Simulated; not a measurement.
System: ZnCu, space group Pm-3m (No. 221).

Starting cell:
```yaml
crystal:
  lattice:
    - [2.94500, 0.00000, 0.00000]
    - [0.00000, 2.94500, 0.00000]
    - [0.00000, 0.00000, 2.94500]
  atoms:
    - { symbol: Zn, position: [0.50000, 0.50000, 0.50000] }
    - { symbol: Cu, position: [0.00000, 0.00000, 0.00000] }
```

Calculation: homogeneous strain of a crystal along one Voigt pattern with engineering shear, fractional coordinates fixed, by plane-wave density functional theory with PAW datasets, free energies less that of the undisturbed cell; scalar-relativistic. Level: PBE, no spin polarisation.

wave cutoff 420 eV; k mesh 16×16×16; occupations Gaussian; smearing width 0.15 eV; k shift (0, 0, 0) (mesh steps); start as given; strain pattern (0, 1, 0, 0, 0, 0) (xx yy zz yz xz xy with engineering shear).

Describe the result: the energy change and tensile stress summed over the strain pattern against strain. The strain takes the values −0.0600, −0.0450, −0.0300, −0.0150, 0.0000, 0.0150, 0.0300, 0.0450, 0.0525, 0.0600.

The energy falls towards positive values, so the start isn't a stationary minimum along this path. The energy change is 32.95 meV/atom at strain −0.0600 and 5.36 meV/atom at 0.0600; the lowest computed point is at strain 0.0150 (−1.67 meV/atom). The tensile stress summed over the strain pattern rises from −12.7 GPa at strain −0.0600 to 4.3 GPa at 0.0600, and changes sign near 0.020. The slope of stress against strain at the start, which at zero pressure is the clamped-ion constant C22, is 126 GPa.

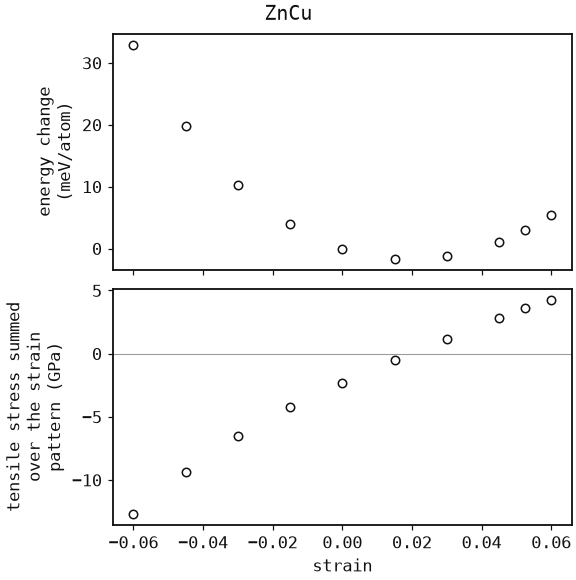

Limits of the calculation: reference crystal is not relaxed.

Time and hardware: 10 of the runs behind this (PBE single point; inputs of 2 atoms) took 5 to 22 s of wall time each (median 16 s), on one thread of Arm Neoverse N1 or Arm Neoverse V1. Launch command: `dft run input.yaml --threads 1 --pin off --max-ram 2560MiB --backend cpu --events-out ev --progress --plain --runs-dir out`. The hosts were shared, so the times are rough. The program was a development build.
